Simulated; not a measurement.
Ti3H: geometry relaxation

System: Ti3H (slab, 4 atoms in the cell).
Method: DFT PBE, scalar-relativistic, plane waves, PAW, PAW set soft_1, no spin polarisation.

The structure derives from an entry of the Crystallography Open Database. The input holds or restrains some coordinates. Figures and captions count atoms from 1; the log counts them from 0 in places.

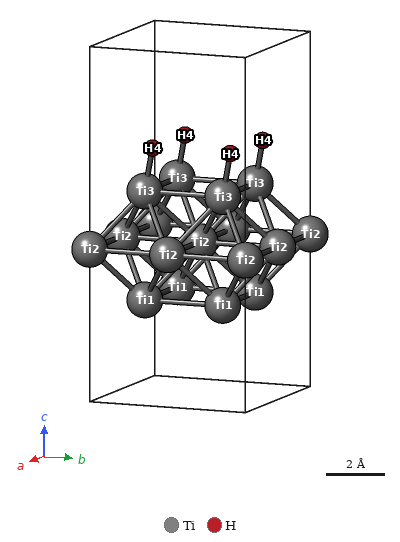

**Figure 1.** The input geometry (ball-and-stick view of the 2 × 2 repeat of the cell, with the vacuum cut short, seen slightly off an axis; atoms are numbered from 1 in the order of the input). An atom can appear more than once, as a periodic image.

**Input**
```yaml
crystal:
  lattice:
    - [2.9075446922, 0.0, 0.0]
    - [0.0, 2.9075446922, 0.0]
    - [0.0, 0.0, 19.3059825228]
  atoms:
    - { symbol: Ti, position: [0.5, 0.5, 0.2071896623] }
    - { symbol: Ti, position: [0.0, 0.0, 0.3057583538] }
    - { symbol: Ti, position: [0.5, 0.5, 0.4043297208] }
    - { symbol: H, position: [0.6666666667, 0.6666666667, 0.4879341801] }
basis:
  ecutwfc: 420
kpoints:
  mp_grid: { grid: [9, 9, 1] }
hamiltonian:
  xc: pbe
  pseudopotentials: { kind: paw, paw: { folder: soft_1 } }
scf:
  occupations: { method: gaussian, width: 0.1 }
output:
  forces: true
  eigenvalues: true
  write_density: true
  write_potential: true
  elf: true
  volumetric_format: npy
relax:
  adjacent_minimum: "off"
  f_tol: 0.025
  max_steps: 16
  constraints: [{ sites: [0, 1, 2] }, { sites: [3], fix: xy }]
efield:
  axis: 3
  dipole_correction: true
  ramp_width: 0.04
```

Machine: 1 thread of Intel Xeon (Sapphire Rapids), 16 GiB of memory available, shared host.

Launch command:
```bash
dft run input.yaml --threads 1 --pin off --max-ram 3072MiB --backend cpu --events-out ev --progress --plain --runs-dir out
```

**Log**
```
Engine: dft, x86_64-unknown-linux-gnu
Pseudopotentials: kind: paw
Pseudopotential: Ti, paw, valence charge 12, recommended cutoff 420 eV (normal), [file]
Pseudopotential: H, paw, valence charge 1, recommended cutoff 420 eV (normal), [file]
Functional definition: PBE
  parameter kappa = 0.804
  parameter beta = 0.06672455060314922
  exchange = pbe_x(kappa = kappa, mu = beta*pi^2/3)
  correlation = pbe_c(beta = beta)
Crystal: 4 atoms, lattice volume = 163.209 Å³
Basis set: ecut = 420 eV, 3157 PW (Γ), exchange–correlation on 40×40×270 points (8 copies of the dense FFT grid, shifted against one another)
Bands: 23, of which v1, the nominal top of the filled ones, is band 19 counted from 1 (18 counted from 0)
Symmetry: 2 space group operations
Space group: Cm (ITA 8), of the structure as read, at distance tolerance 5.5e-5 Å
k-points: 25 of 81 (time reversal used)
Non-local potential: Ti, projectors of the file, l = 0: 3, l = 1: 2, l = 2: 3, l = 3: 1
Non-local potential: H, projectors of the file, l = 0: 2, l = 1: 1
PAW form: soft (Blöchl's): semilocal exchange-correlation on the pseudo side does not see the compensation charge
PAW one-centre angular grid: Ti, 590 points (default); XC on 64 Gauss nodes
PAW one-centre angular grid: H, 110 points (default); XC on 64 Gauss nodes
Initial density: superposition of atomic densities (neutral atoms: chi_scale 0, normalization atom)
Initial wavefunctions: pseudopotential atomic-orbital guess
Functional: x = pbe(κ = 0.804, μ = 0.2195149727645171), c = pbe(β = 0.06672455060314922)
SCF iter   1: F=—  HF=-7516.089598 eV  |F-HF|=—  |Δ(HF+E_count)|=         —  Δρ=6.10e-2  dr2=3.17e1  ethr=3.10e-3  p=0.000 e·Å  D=1.91e-7 V/Å  ΔV_dip=-0.00 eV  dr2_dipole=3.85e0  V_vac-E_F(+/−)=8.37/8.37 eV  ⟨swp⟩=7.7  Hψ=2887  notcnv=0
efield: sawtooth ramp at fractional position 0.8276 (placed from the atoms, in the widest stretch of the axis that holds none; the zero of the levels goes with the place), width 0.0400; the density the first Hamiltonian is built on has a dipole p = 0.000 e·Å; the dipole correction subtracts the counter field D = 1.91e-7 V/Å, which shifts the + side's vacuum level by -0.00 eV against the − side's; the planar-averaged density in the ramp window peaks in size at 2.3e-6 e/Å³
preconditioner: auto → LDOS  [metal: Δε(μ)=0.018 eV  Ē_g=3.148 eV  σ=0.100 eV  W_gap=0.10  n_scr=12 (ndim 8)  ℏωp=10.5 eV  f_vac=0.542  D(μ)=5.52/eV (n_scr^D=42)  β→1.0]
SCF iter   2: F=—  HF=-7514.465996 eV  |F-HF|=—  |Δ(HF+E_count)|=    1.62e0  Δρ=4.75e-2  dr2=3.27e1  ethr=3.10e-3  p=-0.315 e·Å  D=-3.49e-1 V/Å  ΔV_dip=6.74 eV  dr2_dipole=1.20e1  V_vac-E_F(+/−)=6.87/0.13 eV  ⟨swp⟩=7.4  Hψ=2088  notcnv=0  defer=9
SCF iter   3: F=—  HF=-7512.806438 eV  |F-HF|=—  |Δ(HF+E_count)|=    1.66e0  Δρ=1.21e-2  dr2=1.04e0  ethr=3.10e-3  p=-0.080 e·Å  D=-8.85e-2 V/Å  ΔV_dip=1.71 eV  dr2_dipole=3.20e-1  V_vac-E_F(+/−)=6.54/4.83 eV  ⟨swp⟩=5.8  Hψ=1861  notcnv=0  defer=4
SCF iter   4: F=—  HF=-7512.805240 eV  |F-HF|=—  |Δ(HF+E_count)|=   1.20e-3  Δρ=6.04e-3  dr2=3.08e-1  ethr=2.81e-3  p=-0.113 e·Å  D=-1.25e-1 V/Å  ΔV_dip=2.41 eV  dr2_dipole=9.26e-2  V_vac-E_F(+/−)=6.42/4.01 eV  ⟨swp⟩=2.6  Hψ=846  notcnv=0  defer=2
SCF iter   5: F=—  HF=-7512.795632 eV  |F-HF|=—  |Δ(HF+E_count)|=   9.61e-3  Δρ=2.94e-3  dr2=8.11e-2  ethr=8.34e-4  p=-0.113 e·Å  D=-1.26e-1 V/Å  ΔV_dip=2.42 eV  dr2_dipole=2.63e-2  V_vac-E_F(+/−)=6.37/3.94 eV  ⟨swp⟩=2.4  Hψ=892  notcnv=0
SCF iter   6: F=—  HF=-7512.796796 eV  |F-HF|=—  |Δ(HF+E_count)|=   1.16e-3  Δρ=1.57e-3  dr2=1.77e-2  ethr=2.19e-4  p=-0.111 e·Å  D=-1.23e-1 V/Å  ΔV_dip=2.37 eV  dr2_dipole=2.41e-3  V_vac-E_F(+/−)=6.29/3.92 eV  ⟨swp⟩=1.8  Hψ=740  notcnv=0
SCF iter   7: F=—  HF=-7512.798992 eV  |F-HF|=—  |Δ(HF+E_count)|=   2.20e-3  Δρ=6.88e-4  dr2=5.45e-3  ethr=4.79e-5  p=-0.111 e·Å  D=-1.23e-1 V/Å  ΔV_dip=2.38 eV  dr2_dipole=2.21e-3  V_vac-E_F(+/−)=6.27/3.89 eV  ⟨swp⟩=1.9  Hψ=660  notcnv=0
SCF iter   8: F=—  HF=-7512.800503 eV  |F-HF|=—  |Δ(HF+E_count)|=   1.51e-3  Δρ=2.52e-4  dr2=4.37e-4  ethr=1.47e-5  p=-0.115 e·Å  D=-1.28e-1 V/Å  ΔV_dip=2.46 eV  dr2_dipole=1.42e-6  V_vac-E_F(+/−)=6.28/3.82 eV  ⟨swp⟩=2.0  Hψ=691  notcnv=0
SCF iter   9: F=—  HF=-7512.800836 eV  |F-HF|=—  |Δ(HF+E_count)|=   3.33e-4  Δρ=1.61e-4  dr2=2.58e-4  ethr=1.18e-6  p=-0.117 e·Å  D=-1.30e-1 V/Å  ΔV_dip=2.51 eV  dr2_dipole=3.98e-5  V_vac-E_F(+/−)=6.28/3.78 eV  ⟨swp⟩=2.1  Hψ=725  notcnv=0
SCF iter  10: F=-7512.800921 eV  HF=-7512.800913 eV  |F-HF|=7.81e-6  |Δ(HF+E_count)|=   7.72e-5  Δρ=4.26e-5  dr2=6.70e-6  ethr=4.22e-8  p=-0.118 e·Å  D=-1.31e-1 V/Å  ΔV_dip=2.53 eV  dr2_dipole=1.10e-6  V_vac-E_F(+/−)=6.28/3.75 eV  ⟨swp⟩=18.7  Hψ=6124  notcnv=0
SCF 1 converged in 10 iterations: F = -7512.800921 eV  dr2 = 6.70e-6
  greatest PAW one-centre occupation: 0.999 electrons in one spin orbital (limit 2), on the Ti atom at site 1 (counted from 0), in its partial waves of l = 0
relax step   1: F+E_penalty+E_count = -7512.80092101 eV  Δ(F+E_penalty+E_count) = +0.000e0 eV  max|allowed force component| = 8.107e-2 eV/Å  Δτ_max = 0.0000 Å  (10 SCF iters, dr2 threshold 1.56e-5 eV, accepted)
Initial density: handed on by an earlier stage of this run
Initial wavefunctions: those handed on with the density
iter 1 solved again at ethr=3.90e-6 eV; its pass at ethr=3.10e-3 eV (dr2=1.44e-3 eV) is discarded
SCF iter   1: F=—  HF=-7512.801333 eV  |F-HF|=—  |Δ(HF+E_count)|=         —  Δρ=5.88e-4  dr2=1.43e-3  ethr=3.90e-6  p=-0.118 e·Å  D=-1.31e-1 V/Å  ΔV_dip=2.53 eV  dr2_dipole=2.36e-4  V_vac-E_F(+/−)=6.28/3.75 eV  ⟨swp⟩=1.2  Hψ=1755  notcnv=0
efield: sawtooth ramp at fractional position 0.8276 (handed on by an earlier solve), width 0.0400; the density the first Hamiltonian is built on has a dipole p = -0.118 e·Å; the dipole correction subtracts the counter field D = -1.31e-1 V/Å, which shifts the + side's vacuum level by +2.53 eV against the − side's; the planar-averaged density in the ramp window peaks in size at 9.0e-6 e/Å³
preconditioner: auto → LDOS  [metal: Δε(μ)=0.039 eV  Ē_g=2.519 eV  σ=0.100 eV  W_gap=0.21  n_scr=12 (ndim 8)  ℏωp=10.5 eV  f_vac=0.565  D(μ)=6.74/eV (n_scr^D=60)  β→1.0]
SCF iter   2: F=—  HF=-7512.801249 eV  |F-HF|=—  |Δ(HF+E_count)|=   8.41e-5  Δρ=2.72e-4  dr2=2.26e-4  ethr=3.87e-6  p=-0.117 e·Å  D=-1.29e-1 V/Å  ΔV_dip=2.50 eV  dr2_dipole=8.23e-12  V_vac-E_F(+/−)=6.24/3.74 eV  ⟨swp⟩=2.0  Hψ=724  notcnv=0
SCF iter   3: F=—  HF=-7512.801237 eV  |F-HF|=—  |Δ(HF+E_count)|=   1.17e-5  Δρ=1.43e-4  dr2=6.56e-5  ethr=6.10e-7  p=-0.117 e·Å  D=-1.30e-1 V/Å  ΔV_dip=2.51 eV  dr2_dipole=2.06e-6  V_vac-E_F(+/−)=6.25/3.74 eV  ⟨swp⟩=2.2  Hψ=794  notcnv=0
SCF iter   4: F=—  HF=-7512.801326 eV  |F-HF|=—  |Δ(HF+E_count)|=   8.90e-5  Δρ=2.60e-5  dr2=2.19e-6  ethr=1.77e-7  p=-0.117 e·Å  D=-1.30e-1 V/Å  ΔV_dip=2.51 eV  dr2_dipole=5.99e-7  V_vac-E_F(+/−)=6.25/3.74 eV  ⟨swp⟩=2.0  Hψ=712  notcnv=0
SCF iter   5: F=—  HF=-7512.801327 eV  |F-HF|=—  |Δ(HF+E_count)|=   6.63e-7  Δρ=1.94e-5  dr2=1.38e-6  ethr=5.93e-9  p=-0.118 e·Å  D=-1.30e-1 V/Å  ΔV_dip=2.52 eV  dr2_dipole=1.71e-9  V_vac-E_F(+/−)=6.25/3.74 eV  ⟨swp⟩=2.7  Hψ=1020  notcnv=0
SCF iter   6: F=—  HF=-7512.801328 eV  |F-HF|=—  |Δ(HF+E_count)|=   4.25e-7  Δρ=7.51e-6  dr2=2.97e-7  ethr=3.74e-9  p=-0.118 e·Å  D=-1.30e-1 V/Å  ΔV_dip=2.52 eV  dr2_dipole=3.45e-11  V_vac-E_F(+/−)=6.25/3.74 eV  ⟨swp⟩=1.8  Hψ=652  notcnv=0
SCF iter   7: F=-7512.801328 eV  HF=-7512.801328 eV  |F-HF|=4.06e-8  |Δ(HF+E_count)|=   2.65e-7  Δρ=4.02e-6  dr2=7.00e-8  ethr=2.70e-10  p=-0.118 e·Å  D=-1.30e-1 V/Å  ΔV_dip=2.52 eV  dr2_dipole=5.81e-9  V_vac-E_F(+/−)=6.25/3.73 eV  ⟨swp⟩=12.1  Hψ=4298  notcnv=0
SCF 2 converged in 7 iterations: F = -7512.801328 eV  dr2 = 7.00e-8
relax step   2: F+E_penalty+E_count = -7512.80132777 eV  Δ(F+E_penalty+E_count) = -4.068e-4 eV  max|allowed force component| = 1.947e-2 eV/Å  Δτ_max = 0.0130 Å  (7 SCF iters, accepted)
```

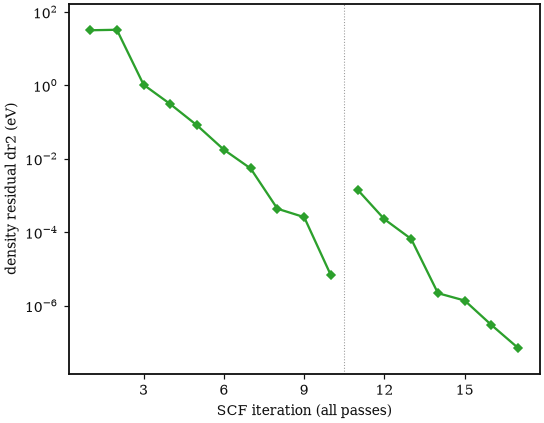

**Figure 2.** Convergence of the self-consistent field: density residual dr2 against the SCF iteration. The dotted lines part the SCF passes of the relaxation: geometry steps, rejected trials and re-solves on a re-selected basis. The passes take 10 and 7 iterations.

```
WARN: The input density's exchange-correlation potential varies sharply where the density is thin. Do not read a vacuum level from v_tot or v_xc, or from such a field of the output density. On a cell that repeats whose density bears no net charge and no dipole along the vacuum's axis use v_es (v_loc + v_h of the components); under efield.dipole_correction with no amplitude use v_es + v_field, which holds any external_charges[].barrier, or the levels of the report's work_function block, which leave it out; under a non-zero efield.amplitude the vacuum is tilted and has no level; on a cell that repeats and bears such a dipole with no correction it is tilted too, and efield.dipole_correction with no amplitude gives each side of its ramp a level where efield: is served; in a cell that repeats whose density bears a net charge (total_charge, or a fill off its count) it is curved and has none; of a slab under crystal.periodic whose density bears no net charge use v_es, which has a level on each side, short of where the two are joined; of another it falls or rises all the way out and has none; of a slab beside external_charges read slab_vacuum_level instead, which it has where they leave it neutral. The grid or the basis barely resolves most such structure, and the values can differ between equally converged runs; as a rule a tighter scf.convergence.dr2_threshold does not remove it. Where the density itself ripples (under the LDA too) a higher basis.ecutwfc lessens it. The files hold the spikes' plane waves up to the density's cutoff. Files: v_tot and the like, and their columns of v_z.tsv (output.write_potential); v_xc and the like, and their columns of v_comp_z.tsv (output.write_potential_components); where files of the output density stand in their place, no point of their own thin density is over the threshold below, and this is of outcome.potential() and, of a run that writes arrays (npy), the arrays of these names. Measured: with its Gaussian average of σ = 0.25 Å subtracted twice, the exchange-correlation potential is over 0.1 eV at 2 of the grid points where the equally averaged density (valence and model cores) is under 1e-3 e/Å³, and 0.105 eV at the most among them, at an averaged density of 1.2e-7 e/Å³. See output.write_potential in the manual, Limitations
SCF converged after 7 iterations
Free energy (F): -7512.801328 eV
Harris-Foulkes:  -7512.801328 eV  (|F-HF|=4.06e-8)
Internal energy: -7512.767397 eV  (E = F + TS)
E sigma→0 (E₀):  -7512.784362 eV
Entropy (-TS):   -0.033931 eV (-8.483 meV/atom)
Fermi energy:    0.929237 eV
Dipole field:    D = -0.130319 V/Å  (p = -0.117541 e·Å, saw-weighted, corrected)
Work function:   Φ+ = 6.2516 eV   Φ− = 3.7356 eV
Levels:          The Fermi level and band energies are counted from a zero that moves with the ramp; work functions are not
--- Per-component energies (eV) ---
  E_band       = -915.298613
  E_kinetic    = 856.714524
  E_local      = -25675.672520  (includes V_loc(G=0)·N_el)
  E_nonlocal   = 183.031742
  E_hartree    = 12346.628301
  E_xc         = -355.749634
  E_vxc        = -445.609953  (∫ρ·V_xc dr)
  E_paw        = -3127.749569  (= ΣΔE_a)
  E_vpaw       = -523.588679  (= ΣTr[D̂ρ^β])
  E_aug_tail   = -0.001136  (compensation charges beyond the density's cutoff)
  E_efield     = 0.007659  (sawtooth field / dipole correction)
  E_vefield    = -3.419425  (∫n·V_field dr)
  E_ewald      = 8260.023237
  E_smearing   = -0.033931  (= −TS)
  E_closure    = -0.000000  (closes the sum)
  Σ components = -7512.801328   (vs F -7512.801328, Δ=0.00e0)
--- Forces (eV/Å), atoms counted from 1 ---
  atom   1  Ti     0.03226510     0.03226510    -0.02813168
  atom   2  Ti    -0.00915139    -0.00915139    -0.50202878
  atom   3  Ti    -0.59448493    -0.59448493     0.51053190
  atom   4  H      0.57138386     0.57138386     0.01947043
  max |Σ_I F_I| component: 1.58e-4 eV/Å
--- Band table (eV; the first three rows and the last of 25) ---
  k-point 0: bands = ["-55.8324", "-55.7038", "-55.3692", "-32.2759", "-32.0277", "-31.8945", "-31.8731", "-31.8023", "-31.7943", "-31.4989", "-31.4629", "-31.4409", "-4.4948", "-3.0777", "-1.7849", "-1.0446", "-0.6599", "0.3698", "0.9178", "1.7287", "2.0607", "2.0770", "2.9536"]
  k-point 1: bands = ["-55.8265", "-55.6978", "-55.3665", "-32.2690", "-32.0403", "-31.9215", "-31.8744", "-31.8493", "-31.7921", "-31.4961", "-31.4820", "-31.4494", "-4.2456", "-2.8800", "-1.6018", "-0.9139", "-0.5389", "0.4325", "0.9570", "1.7834", "2.0367", "2.0995", "2.7528"]
  k-point 2: bands = ["-55.8116", "-55.6826", "-55.3600", "-32.2582", "-32.0981", "-31.9965", "-31.9468", "-31.8584", "-31.7796", "-31.5641", "-31.4773", "-31.4541", "-3.5554", "-2.3758", "-1.2008", "-0.5738", "-0.2150", "0.6168", "0.9772", "1.9310", "2.1148", "2.1285", "2.2351"]
  k-point 24: bands = ["-55.7447", "-55.6141", "-55.3089", "-32.2427", "-32.2244", "-32.1347", "-32.1219", "-32.1164", "-31.8746", "-31.7156", "-31.6875", "-31.5564", "-1.3906", "-1.0828", "-0.6096", "-0.3389", "-0.2999", "0.1613", "0.8075", "1.2894", "2.9973", "3.1734", "3.4242"]
--- Relaxed structure (2 steps of the walk, 2 accepted, 0 SCFs on fresh bases) ---
  F+E_penalty+E_count = -7512.80132777 eV   max|allowed force component| = 1.947e-2 eV/Å
  atoms:
    - { symbol: Ti, position: [0.5, 0.5, 0.20718966229999997] }
    - { symbol: Ti, position: [0.0, 0.0, 0.3057583538] }
    - { symbol: Ti, position: [0.5, 0.5, 0.40432972079999996] }
    - { symbol: H, position: [0.6666666666999999, 0.6666666666999999, 0.4872630917400678] }
```

**Trajectory as extended XYZ (Å, eV, eV/Å), 2 frames, from step=1 to step=2**
```
4
Lattice="2.9075 0.0000 0.0000 0.0000 2.9075 0.0000 0.0000 0.0000 19.3060" Properties=species:S:1:pos:R:3:forces:R:3 step=1 energy=-7512.80092
Ti    1.4538    1.4538    4.0000    0.0319   0.0319  -0.0287
Ti    0.0000    0.0000    5.9030   -0.0085  -0.0085  -0.5008
Ti    1.4538    1.4538    7.8060   -0.5655  -0.5655   0.6091
H     1.9384    1.9384    9.4200    0.5420   0.5420  -0.0811
4
Lattice="2.9075 0.0000 0.0000 0.0000 2.9075 0.0000 0.0000 0.0000 19.3060" Properties=species:S:1:pos:R:3:forces:R:3 step=2 energy=-7512.80133
Ti    1.4538    1.4538    4.0000    0.0323   0.0323  -0.0281
Ti    0.0000    0.0000    5.9030   -0.0092  -0.0092  -0.5020
Ti    1.4538    1.4538    7.8060   -0.5945  -0.5945   0.5105
H     1.9384    1.9384    9.4071    0.5714   0.5714   0.0195
```

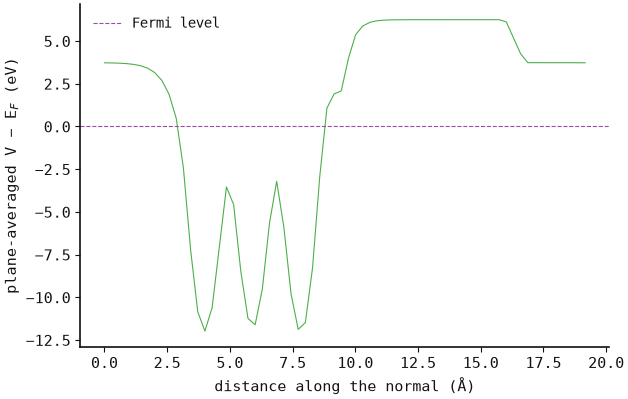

**Figure 3.** Plane average of the electrostatic potential energy of an electron across the cell, from the Fermi level. The vacuum level lies 6.25 eV above the Fermi level on the upper side and 3.74 eV on the lower.

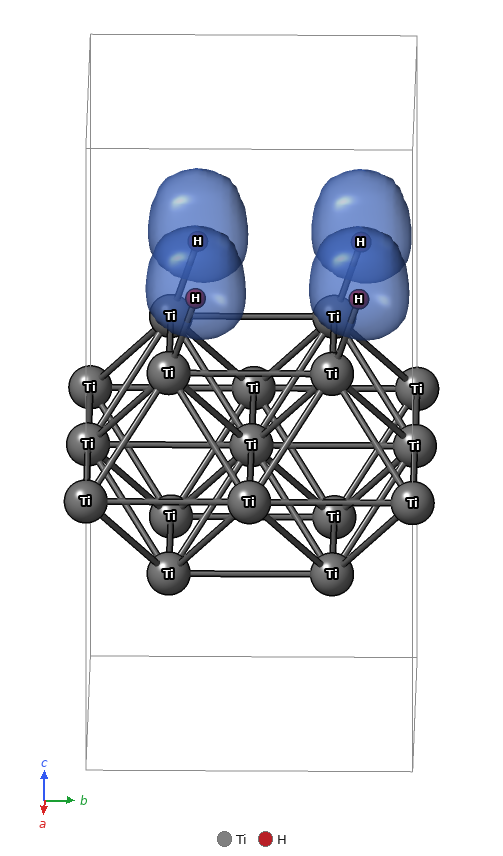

**Figure 4.** Isosurface of the ELF at 0.85 (blue), seen at an oblique angle. Core shells and regions of very low density are left out. Sticks mark near contacts. Along the contacts the grid gives the following. Ti–H (1.74 Å): the ELF climbs to about 1 towards the hydrogen, as it does in any bond to H. Ti–Ti (2.80 Å): the ELF is about 0.20 at the midpoint; no localised pair between them. In a PAW calculation such maps are meaningful between the atoms, not at the nuclei.

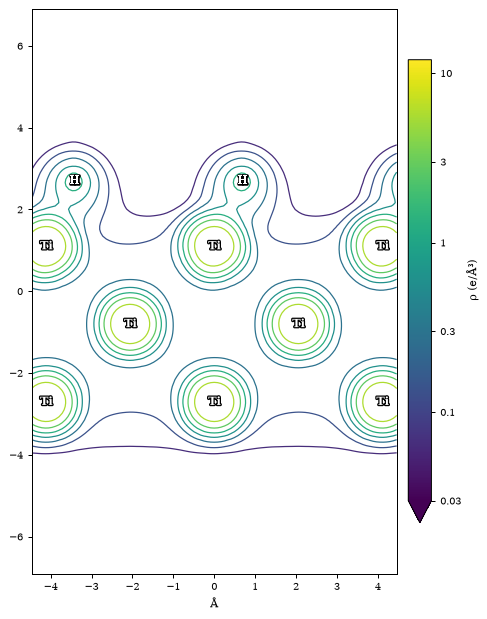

**Figure 5.** Valence charge density (pseudo) on the (11̄0) plane of the calculation cell, a cut from vacuum to vacuum. Ti–H (1.74 Å): ρ at the midpoint is about 0.89 e/Å³, with its minimum of 0.64 e/Å³ about 1.1 Å from Ti. Ti–Ti (2.80 Å): the density is about 0.22 e/Å³ at the midpoint. The density dies away to nearly zero in the vacuum.

**Results in brief**

- outcome: converged under the restraints of the input
- electrons treated: 37
- free energy: −7512.8013 eV
- work function, top face: 6.25 eV
- work function, bottom face: 3.74 eV
- Fermi energy: 0.929 eV
- gap on the k-point mesh: none (metallic)
- final volume: 163.21 Å³
- work function (upper face): 6.25 eV
- largest force (length of the vector) at the end, held atoms and coordinates included: 0.984 eV/Å
- wall time: 17 s
- peak memory: 0.45 GiB

**Notes**

The program warns: the exchange-correlation potential is rough where the density is thin.
